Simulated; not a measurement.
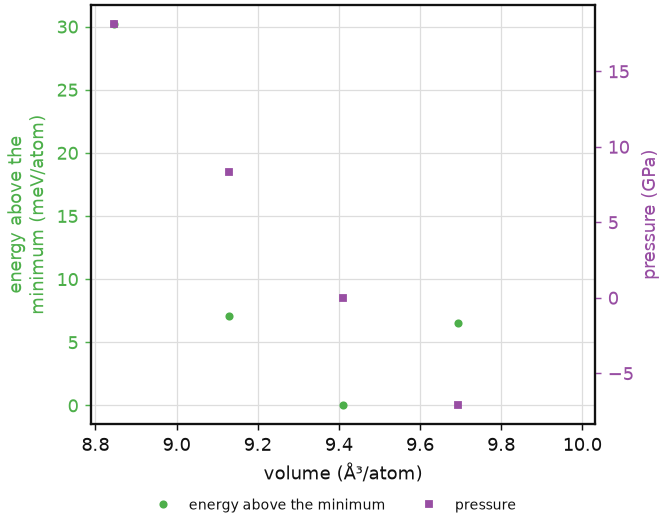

The plot gives the computed energy above the minimum and pressure against volume for TiO, space group P-6m2 (No. 187).

Structure:
```
CELL_PARAMETERS angstrom
2.78889 0.00000 0.00000
-1.39444 2.41525 0.00000
0.00000 0.00000 2.79408
ATOMIC_POSITIONS crystal
Ti 0.66667 0.33333 0.00000
O 0.00000 0.00000 0.50000
```

Computed with an electronic-structure code: third-order Birch-Murnaghan fit to density functional energies at scaled volumes of the given relaxed cell, shape and atoms relaxed at each volume (as far as symmetry leaves them free); energies count from the fitted minimum; plane waves with PAW datasets, Γ-centred k mesh. Level: PBEsol, no spin polarisation.

- wave cutoff: 420 eV
- k mesh: 18×18×16
- occupations: Gaussian
- smearing width: 0.1 eV

The point at volume 9.975 Å³/atom is left out of the plot. What does the calculation give there?

```
volume (Å³/atom)  energy above the minimum (meV/atom)  pressure (GPa)
           9.975                                 24.5          -13.19
```

Limits of the calculation: no spin polarisation, a magnetic state may lie lower.

Wall times with 2 atoms in the input, where recorded: PBEsol fixed-volume relaxation (4 runs), 13 to 18 s each; PBEsol cell relaxation, 18 s. They ran on one thread of Intel Xeon 6975P-C (Granite Rapids). This isn't a like-for-like benchmark. The hosts were shared with other jobs. The program was a development build.
